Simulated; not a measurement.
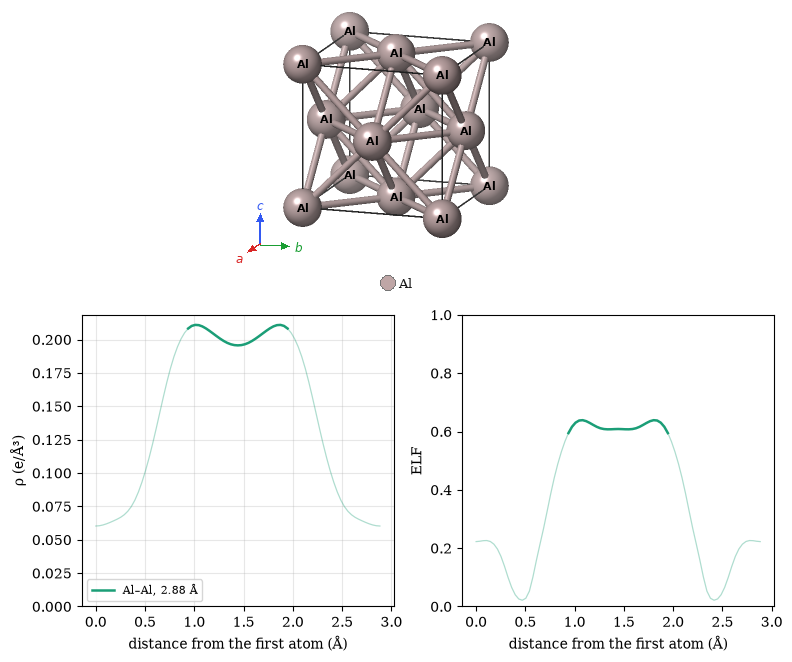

*Al. Valence pseudo-density and electron localisation function along straight lines between neighbouring atoms. Thin, pale parts lie inside the atomic spheres. The structure is drawn too.*

Space group Fm-3m; computed pressure about −2 GPa in this cell.

The calculation used Kohn-Sham DFT of a periodic cell, HSE03, built-in PAW.

Core electrons are frozen (PAW), and the valence fields are smoothed inside the atomic spheres.

```
CELL_PARAMETERS angstrom
4.07643 0.00000 0.00000
0.00000 4.07643 0.00000
0.00000 0.00000 4.07643
ATOMIC_POSITIONS crystal
Al 0.00000 0.00000 0.00000
Al 0.50000 0.50000 0.00000
Al 0.50000 0.00000 0.50000
Al 0.00000 0.50000 0.50000
```

**What can be read from the curves?**

Al–Al (2.88 Å): ρ at the midpoint is about 0.2 e/Å³; the ELF peaks at about 0.65 between the atoms.

The HSE03 single point behind this needed 2.1 s of wall time on 2 threads of Arm Neoverse V2, with a peak memory of 0.39 GiB. The host was shared, and the program was a development build.
